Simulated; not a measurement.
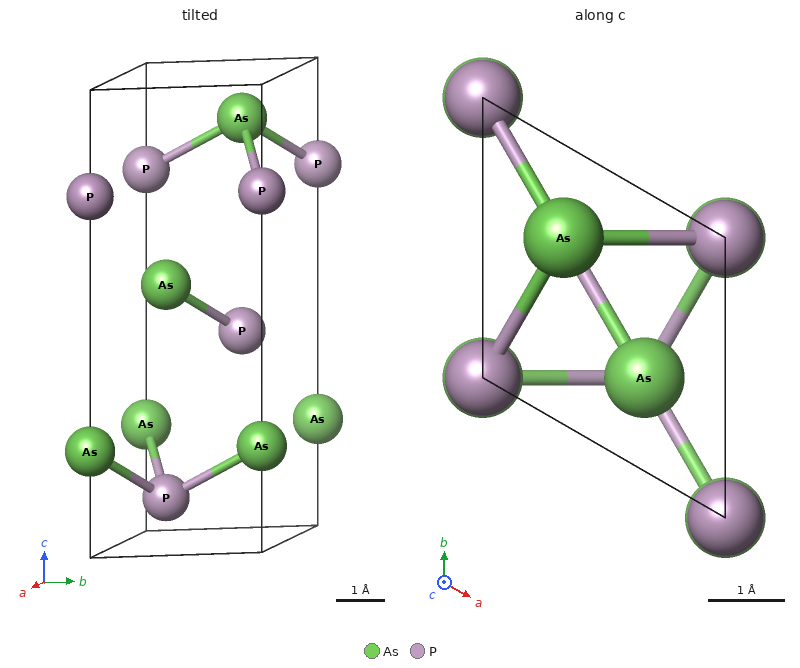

AsP, space group R3m (No. 160), a = 3.685 Å, b = 3.685 Å, c = 9.979 Å, α = 90.00°, β = 90.00°, γ = 120.00°. The crystal in a ball-and-stick representation, seen slightly off an axis and along the c axis. The wireframe shows the conventional unit cell. The cell is a structure listed in the Materials Project. It needn't be the stable form of this composition.

One fixed geometry was run with a growing share of exact exchange in a hybrid functional, screened with ω = 0.2 Å⁻¹. Alike in all runs: unnamed code; functional HSE06 form with a typed share of exact exchange; potentials built-in PAW; cutoff 420 eV; k mesh 5 × 5 × 5 on the run's cell of 2 atoms; occupations fermi-dirac, width 0.05 eV; no spin polarisation; no spin-orbit coupling.

```tsv
share of exact exchange	gap (eV)	pressure (GPa)
0.05	0.35	-1.0
0.10	0.37	-1.6
0.15	?	?
0.20	0.42	-2.8
0.25	0.46	-3.4
0.30	0.50	-3.9
```

**How fast does the gap grow with the share, and what belongs in the row left out?**

The line is gap = 0.31 eV + 0.59 eV × share, which gives 0.40 eV at 0.15. The run gave 0.39 eV and a pressure of -2.2 GPa.

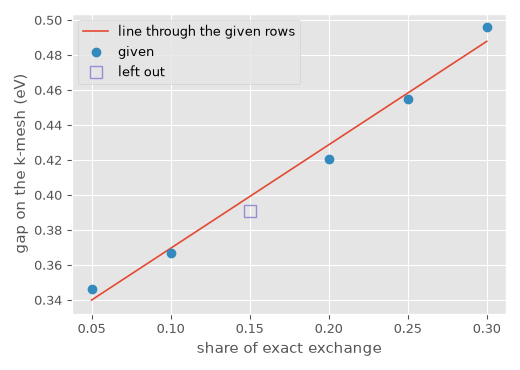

Gap against the share of exact exchange. Gaps are the least found on the k-mesh; a mesh with odd divisions misses some points on the zone boundary, so where the band edges lie there the true gap is smaller.

Caveat: the PAW data sets were made with another functional, which shifts forces and pressure a little.

Cost: 6 timed runs behind this (inputs of 2 atoms) needed 26 to 30 s of wall time each (median 27 s), on 2 threads of Arm Neoverse N1. Launch command: `dft run input.yaml --threads 2 --pin off --max-ram 5632MiB --backend cpu --events-out ev --progress --plain --runs-dir out`. The hosts were shared, so the times are rough. The program was a development build.
